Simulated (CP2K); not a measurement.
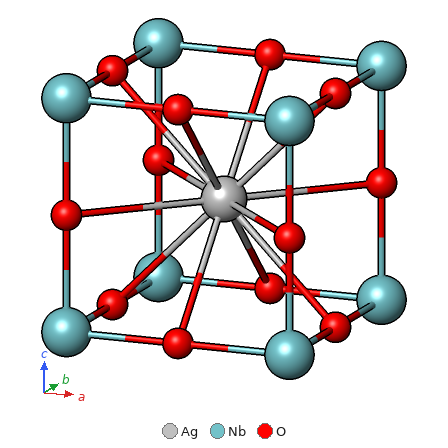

System: NbAgO₃, space group Pm-3m (No. 221). The picture shows the conventional cell.

Starting cell:
```
Ag Nb O
1.0
     4.02399    0.00000    0.00000
     0.00000    4.02399    0.00000
     0.00000    0.00000    4.02399
Ag Nb O
1 1 3
Direct
  0.50000 0.50000 0.50000
  0.00000 0.00000 0.00000
  0.00000 0.00000 0.50000
  0.00000 0.50000 0.00000
  0.50000 0.00000 0.00000
```

Computed with CP2K 2026.2: DFT in Gaussian orbitals with a plane-wave density, no spin polarisation; energies at scaled volumes of the given cell, shape and fractions fixed, counted from the fit's minimum, third-order Birch-Murnaghan fit. Level: PBEsol.

- k mesh: 7×7×7
- occupations: Fermi–Dirac
- smearing width: 0.05 eV
- potentials: GTH PBE with UZH TZVP basis
- density cutoff: 8163 eV
- program settings: ngrids 5, basis sets Ag TZVP-MOLOPT-PBE-GTH-q11, basis sets Nb TZVP-MOLOPT-PBE-GTH-q13, basis sets O TZVP-MOLOPT-PBE-GTH-q6, cutoff ry 600 Ry

What does the calculation give for the energy and pressure against volume? The volume takes the values 12.25, 12.51, 12.77, 13.03, 13.29, 13.55, 13.81 Å³/atom.

A third-order Birch–Murnaghan fit gives V0 = 12.48 Å³/atom, B0 = 207 GPa and B′ = 4.5. The energy is 2.72 meV/atom at volume 12.25 Å³/atom and 76.73 meV/atom at 13.81 Å³/atom; the lowest computed point is at volume 12.51 Å³/atom (0.08 meV/atom). The pressure falls from 3.91 GPa at volume 12.25 Å³/atom to −16.63 GPa at 13.81 Å³/atom, and changes sign near 12.48 Å³/atom.

```
volume (Å³/atom)  energy (meV/atom)  pressure (GPa)
           12.25               2.72            3.91
           12.51               0.08           -0.58
           12.77               4.34           -4.58
           13.03              14.74           -8.14
           13.29              30.61          -11.31
           13.55              51.67          -14.13
           13.81              76.73          -16.63
```

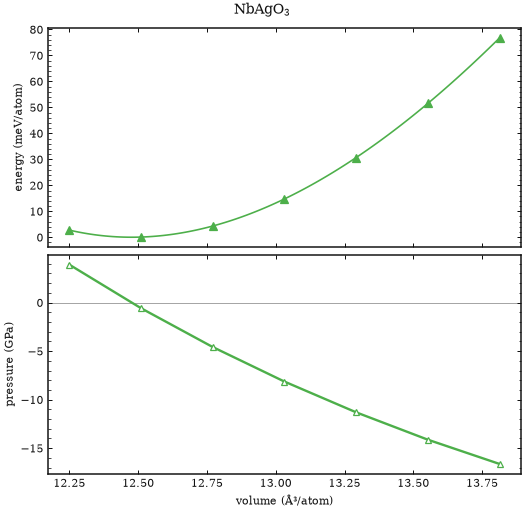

Time and hardware: the PBEsol equation of state behind this (5 atoms in its input) took 4.7 min of wall time on 4 threads of Arm Neoverse V2. The host was shared with other jobs.
